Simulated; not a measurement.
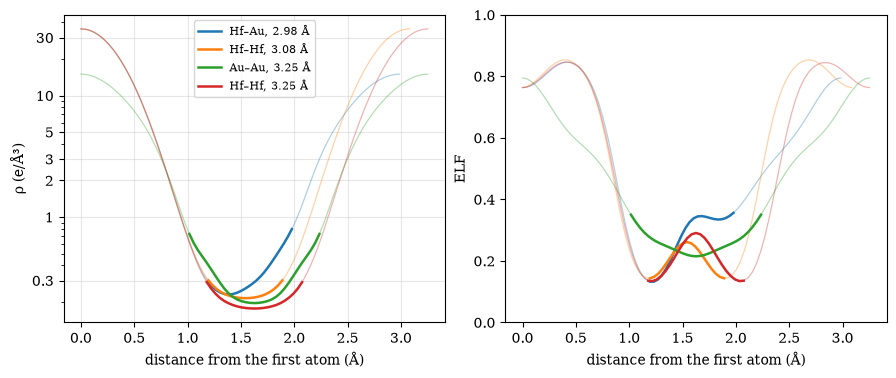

The picture shows: Hf2Au. Valence charge density (pseudo) and electron localisation function along straight lines between neighbouring atoms. Thin, pale parts lie inside the atomic spheres.

Space group I4/mmm.

These are results of DFT PBE, spin-orbit coupling, plane waves, PAW, not measurements.

Core electrons are frozen (PAW), and the valence fields are smoothed inside the atomic spheres.

Q: What can be read from the curves?

A: Hf–Au (2.98 Å): ρ is about 0.24 e/Å³ halfway; the ELF is about 0.30 at the midpoint; no shared electron pair shows on this line.
Hf–Hf (3.08 Å): ρ at the midpoint is about 0.21 e/Å³; the ELF is about 0.25 at the midpoint: no localised pair shows between them.
Au–Au (3.25 Å): ρ is about 0.2 e/Å³ halfway; the ELF is about 0.20 at the midpoint (no shared electron pair shows on this line).
Hf–Hf (3.25 Å): ρ is about 0.18 e/Å³ halfway; the ELF is about 0.30 at the midpoint (no shared electron pair shows on this line).

The PBE single point with spin-orbit coupling behind this (3 atoms in its input) took 5 min on 2 threads of Arm Neoverse N1, with a peak memory of 1.6 GiB. The host was shared, so the time is rough. The program was a development build.
